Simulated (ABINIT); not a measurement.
## Optical-spectrum calculation, with input and output: WS2 (part 1 of 2)

System: WS2 (R3m, 3 atoms in the cell).
Method: Kohn-Sham DFT of a periodic cell, PBEsol, PseudoDojo NC SR PBEsol v0.4.1 standard, no spin polarisation (ABINIT 10.8.3).

The structure derives from an entry of the Crystallography Open Database.

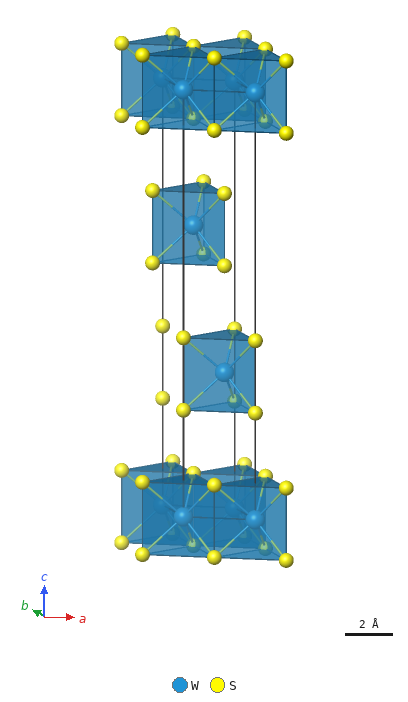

*The structure (polyhedral view of the cell 3 times as large as that of the calculation, set on its symmetry axes, seen slightly off an axis; polyhedra are completed across the faces of the cell).*

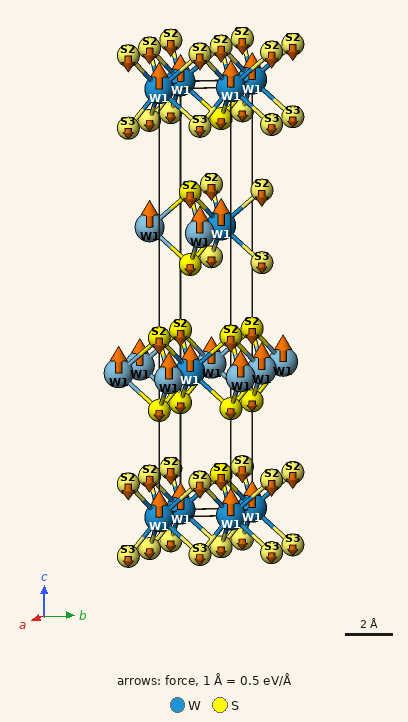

*Forces on the atoms as orange arrows (ball-and-stick view of the cell 3 times as large as that of the calculation, set on its symmetry axes, seen slightly off an axis; neighbours outside the cell are drawn fainter; atoms are numbered from 1 in the order of the input).*

The largest act on W1 (0.60 eV/Å); S2 (0.36 eV/Å); S3 (0.24 eV/Å). The geometry is not a stationary point of this energy.

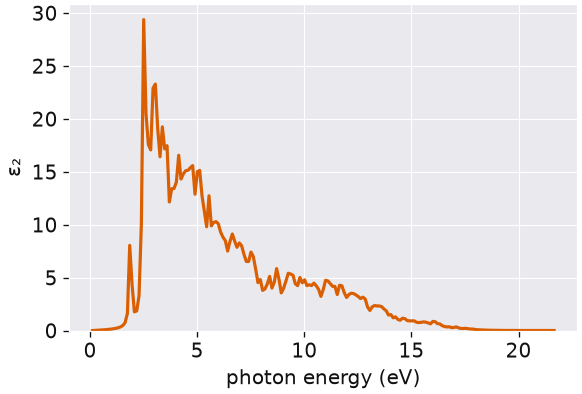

*Imaginary part of the dielectric function (first component that the program prints).*

The highest peak, 29.4, lies at 2.50 eV.

These pictures come from the run below.

**Input**
```
ndtset 3

pp_dirpath "./"
pseudos "W.upf, S.upf"

acell 3*1.0 Angstrom
rprim
     1.5790000000     0.9116360751     6.1633333333
    -1.5790000000     0.9116360751     6.1633333333
     0.0000000000    -1.8232721501     6.1633333333
ntypat 2
znucl 74 16
natom 3
typat 1 2 2
xred
            0.0            0.0            0.0
   0.5810000000   0.5810000000   0.5810000000
   0.7503000000   0.7503000000   0.7503000000

ecut 31.0

ngkpt 12 12 12
nshiftk 1
shiftk 0.0 0.0 0.0
istwfk *1

ixc -116133

occopt 1

nstep 80
diemac 6.0

iomode 3
prteig 0
prtebands 0

nband1 13
tolvrs1 1.0e-12
prtden1 1
prtwf1 0
kptopt1 1

iscf2 -2
getden2 1
nband2 23
nbdbuf2 4
tolwfr2 1.0e-12
nstep2 120
prtden2 0
kptopt2 1

optdriver3 8
wfk_task3 "wfk_optics_fullbz"
getwfk3 2
nband3 19
kptopt3 1
prtevk3 1
inclvkb3 2
```

**File optic.abi**
```
&FILES
 ddkfile_1 = 'runo_DS3_1_EVK.nc',
 ddkfile_2 = 'runo_DS3_2_EVK.nc',
 ddkfile_3 = 'runo_DS3_3_EVK.nc',
 wfkfile = 'runo_DS3_WFK.nc'
/
&PARAMETERS
 broadening = 0.001837,
 domega = 0.002,
 maxomega = 0.8,
 scissor = 0.000000,
 tolerance = 0.002
/
&COMPUTATIONS
 num_lin_comp = 2,
 lin_comp = 11,33,
 num_nonlin_comp = 2,
 nonlin_comp = 333,311
/
```

Launched with:
```bash
abinit run.abi > log 2>&1
optic optic.abi > optic.log 2>&1
```

**Output**
```
.Version 10.8.3 of ABINIT
 DATASET    1 : space group R3 m (#160); Bravais hR (rhombohedral)
================================================================================
 Values of the parameters that define the memory need for DATASET  1.
     intxc =       0    ionmov =       0      iscf =       7    lmnmax =       8
     lnmax =       8     mgfft =      64  mpssoang =       4    mqgrid =    3001
     natom =       3  nloc_mem =       1    nspden =       1   nspinor =       1
    nsppol =       1      nsym =       6    n1xccc =    2501    ntypat =       2
    occopt =       1   xclevel =       2
       mpw =        2988          nfft =      262144          nkpt =         189
================================================================================
================================================================================

 DATASET    2 : space group R3 m (#160); Bravais hR (rhombohedral)
================================================================================
 Values of the parameters that define the memory need for DATASET  2.
     intxc =       0    ionmov =       0      iscf =      -2    lmnmax =       8
     lnmax =       8     mgfft =      64  mpssoang =       4    mqgrid =    3001
     natom =       3  nloc_mem =       1    nspden =       1   nspinor =       1
    nsppol =       1      nsym =       6    n1xccc =    2501    ntypat =       2
    occopt =       1   xclevel =       2
       mpw =        2988          nfft =      262144          nkpt =         189
================================================================================
================================================================================

 DATASET    3 : space group R3 m (#160); Bravais hR (rhombohedral)
================================================================================
 Values of the parameters that define the memory need for DATASET  3.
     intxc =       0    ionmov =       0      iscf =       7    lmnmax =       8
     lnmax =       8     mgfft =      64  mpssoang =       4    mqgrid =    3001
     natom =       3  nloc_mem =       1    nspden =       1   nspinor =       1
    nsppol =       1      nsym =       6    n1xccc =    2501    ntypat =       2
    occopt =       1   xclevel =       2
       mpw =        2988          nfft =      262144          nkpt =         189
================================================================================
================================================================================

--------------------------------------------------------------------------------
------------- Echo of variables that govern the present computation ------------
--------------------------------------------------------------------------------
 -outvars: echo values of preprocessed input variables --------
            acell      1.8897261259E+00  1.8897261259E+00  1.8897261259E+00 Bohr
              amu      1.83850000E+02  3.20660000E+01
           diemac      6.00000000E+00
             ecut      3.10000000E+01 Hartree
           getden1          0
           getden2          1
           getden3          0
           getwfk1          0
           getwfk2          0
           getwfk3          2
             iscf1          7
             iscf2         -2
             iscf3          7
                       outvar_i_n : Printing only first  50 k-points.
              ixc     -116133
           jdtset        1    2    3
                       outvar_i_n : Printing only first  50 k-points.
         kptrlatt       12    0    0      0   12    0      0    0   12
          kptrlen      7.16130613E+01
            natom           3
            nband1         13
            nband2         23
            nband3         19
           nbdbuf1          0
           nbdbuf2          4
           nbdbuf3          0
           ndtset           3
            ngfft          64      64      64
             nkpt         189
            nstep1         80
            nstep2        120
            nstep3         80
             nsym           6
           ntypat           2
        optdriver1          0
        optdriver2          0
        optdriver3          8
           prtden1          1
           prtden2          0
           prtden3          1
        prtebands           0
           prteig           0
           prtevk1          0
           prtevk2          0
           prtevk3          1
            prtwf1          0
            prtwf2          1
            prtwf3          1
            rprim      1.5790000000E+00  9.1163607510E-01  6.1633333333E+00
                      -1.5790000000E+00  9.1163607510E-01  6.1633333333E+00
                       0.0000000000E+00 -1.8232721501E+00  6.1633333333E+00
          spgroup         160
           tolvrs1     1.00000000E-12
           tolvrs2     0.00000000E+00
           tolvrs3     0.00000000E+00
           tolwfr1     0.00000000E+00
           tolwfr2     1.00000000E-12
           tolwfr3     0.00000000E+00
            typat      1  2  2
         wfk_task1          0
         wfk_task2          0
         wfk_task3          7
                       outvars : Printing only first  50 k-points.
           xangst      0.0000000000E+00  0.0000000000E+00  0.0000000000E+00
                      -5.5134224817E-17  5.8099958856E-11  1.0742690000E+01
                       2.5393573261E-16  7.5029893182E-11  1.3873047000E+01
            xcart      0.0000000000E+00  0.0000000000E+00  0.0000000000E+00
                      -1.0418858507E-16  1.0979301016E-10  2.0300741955E+01
                       4.7986898822E-16  1.4178594937E-10  2.6216259362E+01
             xred      0.0000000000E+00  0.0000000000E+00  0.0000000000E+00
                       5.8100000000E-01  5.8100000000E-01  5.8100000000E-01
                       7.5030000000E-01  7.5030000000E-01  7.5030000000E-01
            znucl       74.00000   16.00000

================================================================================

 chkinp: Checking input parameters for consistency, jdtset=   1.

 chkinp: Checking input parameters for consistency, jdtset=   2.

 chkinp: Checking input parameters for consistency, jdtset=   3.

================================================================================
== DATASET  1 ==================================================================

--- !DatasetInfo
iteration_state: {dtset: 1, }
dimensions: {natom: 3, nkpt: 189, mband: 13, nsppol: 1, nspinor: 1, nspden: 1, mpw: 2988, }
cutoff_energies: {ecut:  31.0, pawecutdg:  -1.0, }
electrons: {nelect:   2.60000000E+01, charge:   0.00000000E+00, occopt:   1.00000000E+00, tsmear:   1.00000000E-02, }
meta: {optdriver: 0, ionmov: 0, optcell: 0, iscf: 7, paral_kgb: 0, }
...

 Real(R)+Recip(G) space primitive vectors, cartesian coordinates (Bohr,Bohr^-1):
 R(1)=  2.9838776  1.7227425 11.6470120  G(1)=  0.1675672  0.0967450  0.0286196
 R(2)= -2.9838776  1.7227425 11.6470120  G(2)= -0.1675672  0.0967450  0.0286196
 R(3)=  0.0000000 -3.4454850 11.6470120  G(3)=  0.0000000 -0.1934899  0.0286196
 Unit cell volume ucvol=  3.5922549E+02 bohr^3
 Angles (23,13,12)=  2.84426739E+01  2.84426739E+01  2.84426739E+01 degrees

 getcut: wavevector=  0.0000  0.0000  0.0000  ngfft=  64  64  64
         ecut(hartree)=     31.000   => boxcut(ratio)=   2.10245

--- Pseudopotential description ------------------------------------------------
- pspini: atom type   1  psp file is ./W.upf
  74.00000  14.00000  180301                  znucl, zion, pspdat
12 -116133 3 -1 1396                          pspcod,pspxc,lmax,lloc,mmax
     nproj     2     2     2     2

- pspini: atom type   2  psp file is ./S.upf
  16.00000   6.00000  180301                  znucl, zion, pspdat
12 -116133 2 -1 1146                          pspcod,pspxc,lmax,lloc,mmax
     nproj     2     2     2     0

   7.52712581E+02                                ecore*ucvol(ha*bohr**3)
--------------------------------------------------------------------------------

================================================================================

--- !BeginCycle
iteration_state: {dtset: 1, }
solver: {iscf: 7, nstep: 80, nline: 4, wfoptalg: 0, }
tolerances: {tolvrs: 1.00E-12, }
...
```
